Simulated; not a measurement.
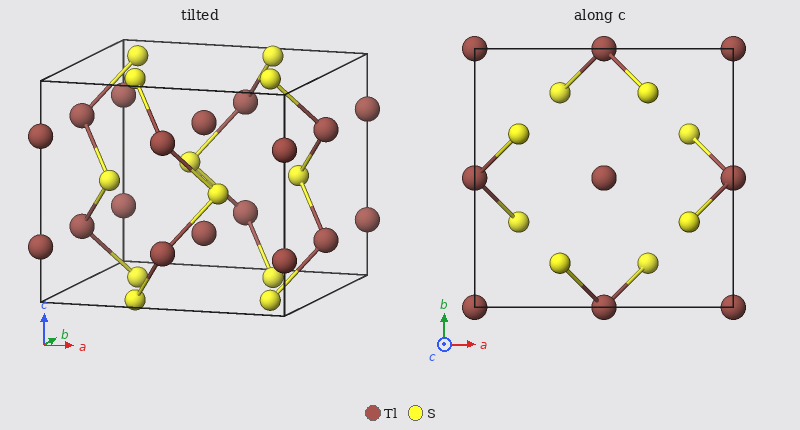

The image is a ball-and-stick drawing of a crystal, viewed slightly off an axis and along the c axis. The conventional unit cell is outlined; an atom on or near a face, edge or corner is repeated at each equivalent position.

TlS, space group I4/mcm (No. 140), a = 8.00 Å, b = 8.00 Å, c = 6.97 Å, α = 90.00°, β = 90.00°, γ = 90.00°.

Level of theory and settings: unnamed code, DFT PBE, scalar-relativistic, plane waves, PAW, a basis cut at 420 eV, k-points about 0.20 Å⁻¹ apart, Gaussian smearing of 0.02 eV, no spin polarisation.

**Does it come out as a metal, or with a gap?**

A semiconductor at this level, with a gap of 0.77 eV on the k-mesh (the true edges may lie between mesh points, so the gap can be somewhat smaller).

Its origin is a structure as deposited in the Crystallography Open Database. The structure drawn was relaxed with DFT PBE, scalar-relativistic, plane waves, PAW.

The PBE cell relaxation behind this (8 atoms in its input) took 42 s (wall time) on one thread of Intel Xeon Platinum 8375C (Ice Lake), with a peak memory of 0.62 GiB. The host was shared, so the time is rough. The program was a development build.
